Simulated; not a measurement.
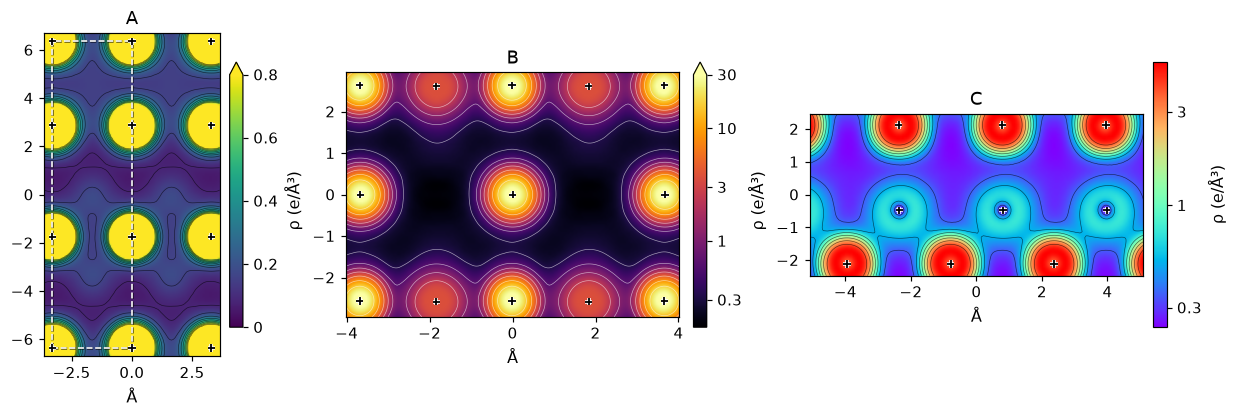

The valence charge density (pseudo) of 3 systems, each on a plane through atoms (crosses mark nuclei in the plane).

Method: Kohn-Sham DFT of a periodic cell, PBE, built-in PAW.

System 1: BW, the (100) plane of the conventional cell. Space group P1; a structure from a database of computed crystals, not necessarily the ambient phase; changed on purpose from its base cell (atoms moved at random by about 0.05 A); not relaxed (largest force 1.3 eV/Å); computed pressure about 6 GPa in this cell.

System 2: Bi2Pd, the (100) plane of the conventional cell. Space group I4/mmm; not relaxed (largest force 0.5 eV/Å); computed pressure about 10 GPa in this cell.

System 3: Fe4N, the (011) plane of the conventional cell. Space group P1; a structure from a database of computed crystals, not necessarily the ambient phase; changed on purpose from its base cell (atoms moved at random by about 0.05 A); not relaxed (largest force 0.6 eV/Å); computed pressure about 14 GPa in this cell; spin-polarised.

Which map belongs to which system?

Panel A is system 2, Bi2Pd: the plane holds Bi and Pd. Bi–Bi (3.29 Å): ρ is about 0.18 e/Å³ halfway. Panel B is system 3, Fe4N: the plane holds Fe and N. Fe–N (1.82 Å): ρ is about 0.96 e/Å³ halfway. Panel C is system 1, BW: the plane holds W and B. B–W (2.29 Å): the density is about 0.56 e/Å³ at the midpoint.

Cost: 3 timed runs behind this (PBE single point; inputs of 3 to 5 atoms) took 21 s to 2 min of wall time each, on 1 to 2 threads of Arm Neoverse V1 or Intel Xeon at 2.3 GHz. Launch command of the longest: `dft run input.yaml --threads 2 --pin off --max-ram 5120MiB --backend cpu --events-out ev --progress --plain --runs-dir out`. The hosts were shared, so the times are rough. The program was a development build.
